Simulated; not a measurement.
```cif
data_structure
_symmetry_space_group_name_H-M 'P 1'
_symmetry_Int_Tables_number 1
_cell_length_a 5.2167
_cell_length_b 5.2167
_cell_length_c 2.8316
_cell_angle_alpha 90.000
_cell_angle_beta 90.000
_cell_angle_gamma 90.000
_cell_volume 77.06
loop_
_atom_site_label
_atom_site_type_symbol
_atom_site_fract_x
_atom_site_fract_y
_atom_site_fract_z
_atom_site_occupancy
Ge1 Ge 0.00000 0.00000 0.50000 1
Ge2 Ge 0.50000 0.50000 0.00000 1
Ge3 Ge 0.50000 0.00000 0.25000 1
Ge4 Ge 0.00000 0.50000 0.75000 1
```

Space group I4₁/amd; a cell that goes back to a database of computed crystals (as listed there, or changed since), not necessarily the ambient phase; computed pressure about −3 GPa in this cell.

These are results of Kohn-Sham DFT of a periodic cell, PBE0, built-in PAW, not measurements.

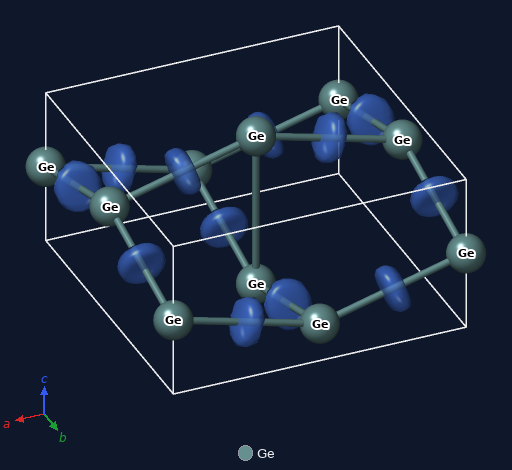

Ge. Isosurface of the electron localisation function at 0.6 (blue), seen at an oblique angle. Core shells and regions of very low density are left out. Sticks mark near contacts.

### Describe the localisation domains.

The surface consists of eight regions between bonded Ge–Ge atoms, counted in one cell of 4 atoms. Regions shared between cells count once.

Values along some short contacts:
Ge–Ge (2.70 Å): the ELF peaks at about 0.65 between the atoms. Ge–Ge (2.83 Å): the ELF reaches about 0.50 near the midpoint.

### Does the calculation make it a metal, or give it a gap?

It is metallic or semimetallic at this level of theory: no gap opens.

Time and hardware: the PBE0 single point behind this (2 atoms in its input) needed 22 s of wall time on one NVIDIA H100 GPU, with 2 threads of AMD EPYC 7R13 (Zen 3). The host was shared with other jobs. The program was a development build.
